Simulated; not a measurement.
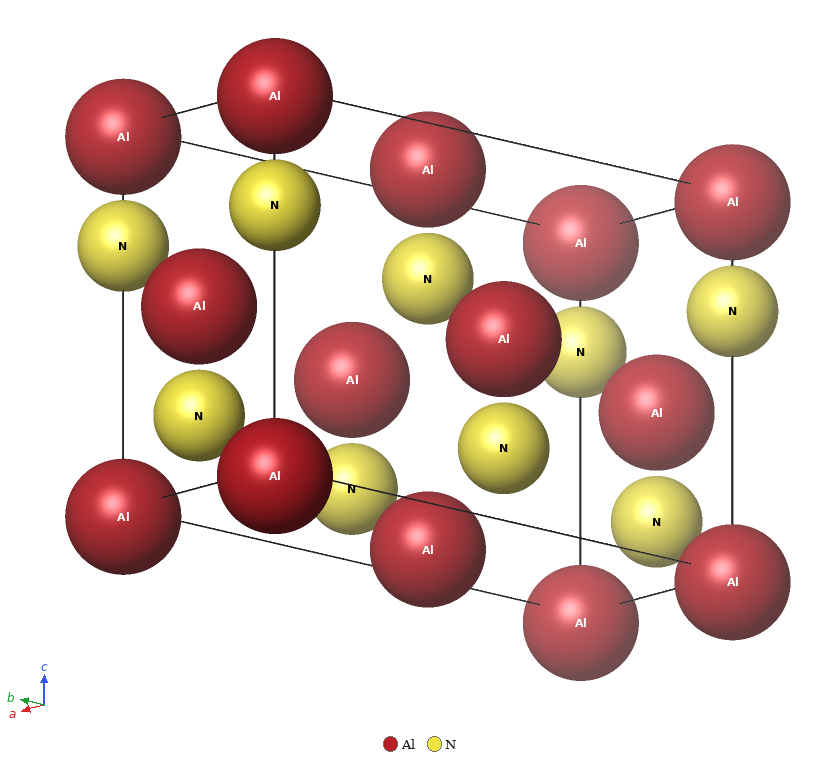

Spheres-only model, viewed from a general direction. The frame is the conventional unit cell; atoms at its boundary are shown with their periodic copies.

AlN, space group Fmm2 (No. 42), a = 2.74 Å, b = 7.68 Å, c = 4.82 Å, α = 90.00°, β = 90.00°, γ = 90.00°.

Setup: DFT PBE, scalar-relativistic, plane waves, PAW; plane waves up to 420 eV, k-points about 0.28 Å⁻¹ apart, Gaussian smearing of 0.02 eV, no spin polarisation.

Does it come out as a metal, or with a gap?

A semiconductor at this level, with a gap of 2.55 eV on the k-mesh (the true edges may lie between mesh points, so the gap can be somewhat smaller).

Would the cell expand or shrink if it could?

The computed pressure is 101.3 GPa (compressed: it would expand). The stress isn't hydrostatic: its largest component is 243.0 GPa in size.

Starting structure: a structure listed in the Materials Project, with elements exchanged, so it need not be a known form of the compound. The cell was then strained or its atoms displaced on purpose. It was run through an electronic-structure code as a DFT input.

At this level of theory the cell isn't at rest (compressed, at 101 GPa and forces up to 21.7 eV/Å), so its distances can differ from those at equilibrium, the more so the softer the solid.

The PBE single point behind this (2 atoms in its input) took 2.6 s (wall time) on one thread (processor not recorded). The command was `dft run input.yaml --threads 1 --pin off --max-ram 1331MiB --backend cpu --events-out ev --progress --plain --runs-dir out`. The program was a development build.
